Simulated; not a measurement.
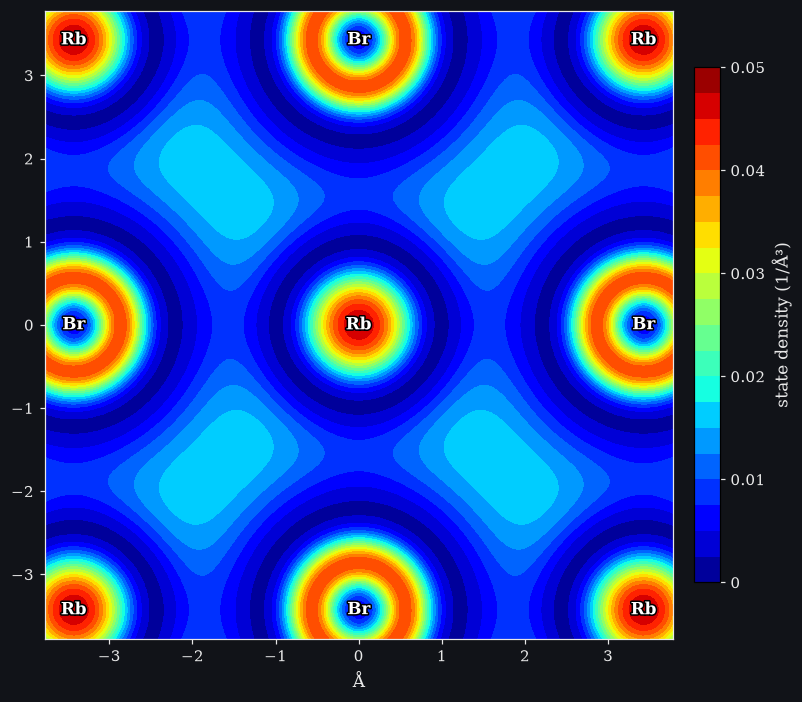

*RbBr. Density of the Kohn–Sham states from +3.9 to +4.5 eV about the valence-band maximum (the bottom of the conduction band), scaled to one electron a cell: a map on the (010) plane of the conventional cell.*

Space group Fm-3m.

Theory: DFT LDA, scalar-relativistic, plane waves, PAW.

Core electrons are frozen (PAW), so the fields are smoothed inside the atomic spheres.

```xyz
8
Lattice="6.8540 0.0000 0.0000 0.0000 6.8540 0.0000 0.0000 0.0000 6.8540" Properties=species:S:1:pos:R:3 pbc="T T T"
Rb    0.0000    0.0000    0.0000
Rb    3.4270    3.4270    0.0000
Rb    3.4270    0.0000    3.4270
Rb    0.0000    3.4270    3.4270
Br    3.4270    0.0000    0.0000
Br    0.0000    3.4270    0.0000
Br    0.0000    0.0000    3.4270
Br    3.4270    3.4270    3.4270
```

What is the character of these states?

Answer. Projected on a minimal set of atomic orbitals (Löwdin), they are Rb 5s (75 %) and Br 4s (20 %). In space (atomic cells sized by Bader volumes) the density divides as Br about 65 % and Rb about 35 %. The two measures disagree here: the projection uses a minimal set of atomic orbitals, while the spatial cells share out diffuse density by volume.

Run time: 2.1 s on 1 thread of Arm Neoverse V1 (shared host), peak memory 0.3 GiB.
